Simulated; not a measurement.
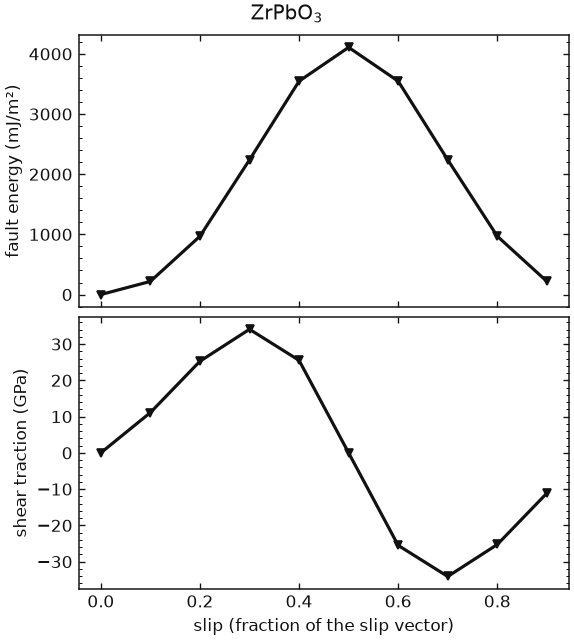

Fault energy and shear traction against slip for ZrPbO₃, space group Pm-3m (No. 221).

The points at slip 0.6, 0.7, 0.8 and 0.9 follow from computed ones by symmetry.

The highest fault energy among the points, the barrier to rigid slip along this vector, is 4110 mJ/m² at slip 0.5; no local minimum, hence no metastable fault, shows among the points. The shear traction goes from 0.00 GPa at slip 0.0 to −11.11 GPa at 0.9, not monotonically, with a high of 34.08 GPa at 0.3 and a low of −34.08 GPa at 0.7. The spacing at cut is 2.07 Å.

How it was computed, with an electronic-structure code: rigid slide of a crystal across a plane by tilting cell vector c, one fault a cell, unrelaxed, by plane-wave density functional theory with PAW datasets, free energies less that of the undisturbed cell; scalar-relativistic. Level: PBEsol, no spin polarisation.

```json
{"setting": "wave cutoff", "value": "420 eV"}
{"setting": "k mesh", "value": "7×7×3"}
{"setting": "occupations", "value": "Gaussian"}
{"setting": "smearing width", "value": "0.05 eV"}
{"setting": "k shift", "value": "(0, 0, 0) (mesh steps)"}
{"setting": "start", "value": "relaxed"}
{"setting": "height of the cut", "value": "0 (fraction of cell vector c)"}
{"setting": "slip vector", "value": "(1, 0) (multiples of cell vectors a and b)"}
```

Starting cell:
```yaml
crystal:
  lattice:
    - [0.00000, -4.14129, 0.00000]
    - [0.00000, 0.00000, -4.14129]
    - [12.42386, 0.00000, 0.00000]
  atoms:
    - { symbol: Zr, position: [0.00000, 0.00000, 0.24998] }
    - { symbol: Zr, position: [0.00000, 0.00000, 0.58332] }
    - { symbol: Zr, position: [0.00000, 0.00000, 0.91665] }
    - { symbol: Pb, position: [0.50000, 0.50000, 0.08332] }
    - { symbol: Pb, position: [0.50000, 0.50000, 0.41665] }
    - { symbol: Pb, position: [0.50000, 0.50000, 0.74998] }
    - { symbol: O, position: [0.00000, 0.00000, 0.08332] }
    - { symbol: O, position: [0.00000, 0.00000, 0.41665] }
    - { symbol: O, position: [0.00000, 0.00000, 0.74998] }
    - { symbol: O, position: [0.00000, 0.50000, 0.24998] }
    - { symbol: O, position: [0.00000, 0.50000, 0.58332] }
    - { symbol: O, position: [0.00000, 0.50000, 0.91665] }
    - { symbol: O, position: [0.50000, 0.00000, 0.24998] }
    - { symbol: O, position: [0.50000, 0.00000, 0.58332] }
    - { symbol: O, position: [0.50000, 0.00000, 0.91665] }
```

Keep in mind: odd k mesh can miss points on the zone edge.

Timing: 6 of the runs behind this (PBEsol single point; inputs of 15 atoms) took 7.4 to 24 s of wall time each (median 17 s), on 2 threads of Intel Xeon 6975P-C (Granite Rapids). Launch command: `dft run input.yaml --threads 2 --pin off --max-ram 5120MiB --backend cpu --events-out ev --progress --plain --runs-dir out`. The hosts were shared with other jobs. The program was a development build.
